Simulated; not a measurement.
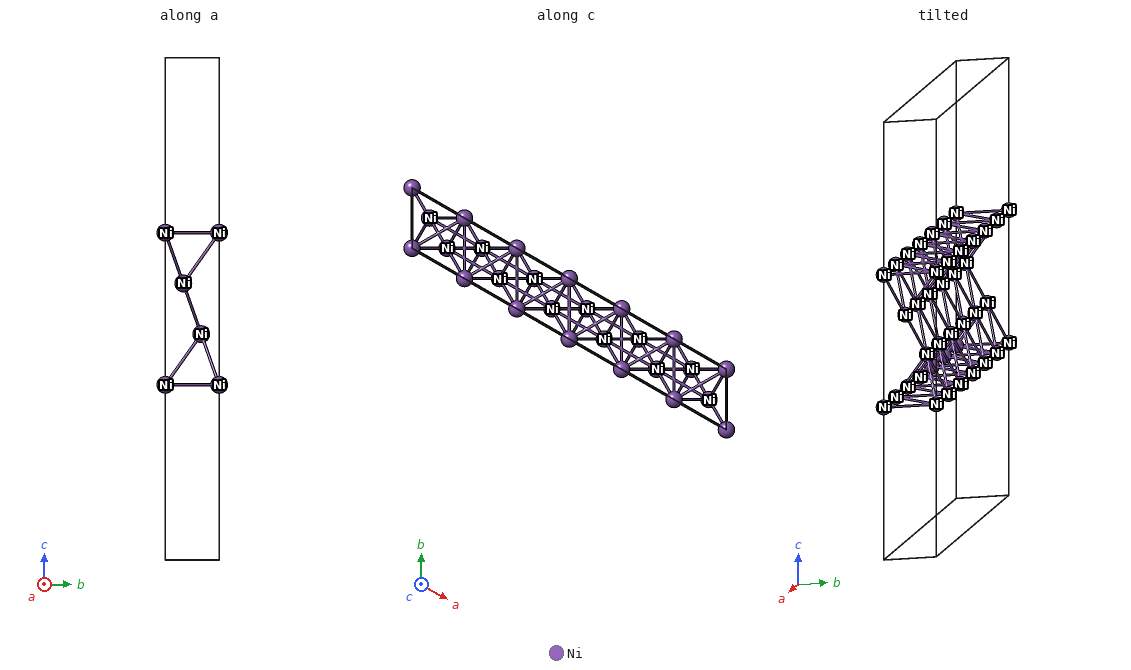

An orthographic ball-and-stick view of the structure, along the a axis, along the c axis and slightly off an axis. The simulation cell is outlined; an atom on or near a face, edge or corner is repeated at each equivalent position. Cell: a = 14.928 Å, b = 2.488 Å, c = 20.126 Å, α = 90.00°, β = 90.00°, γ = 120.00°.

The element is nickel. The cell holds 24 atoms. Ni takes two kinds of site: twelve a cell with nine Ni at about 2.5 Å; twelve a cell with twelve Ni in a cuboctahedral arrangement at about 2.5 Å. The contacts within bonding distance build Ni layers parallel to (001).

Origin of the cell: a structure based on an entry of the Crystallography Open Database, from which, or from its relaxed cell, a slab was cut. Earlier steps of the study, as a rule a relaxation of our own, may have changed the cell and positions, so they can lie some per cent off the listed ones. It was set up as input for a calculation with the program.

A run of the PBE relaxation behind this (24 atoms in its input) was stopped at its time limit after 15 min of wall time on 4 threads of Intel Xeon Platinum 8488C (Sapphire Rapids), with a peak memory of 6.5 GiB. The host was shared with other jobs. The program was a development build.
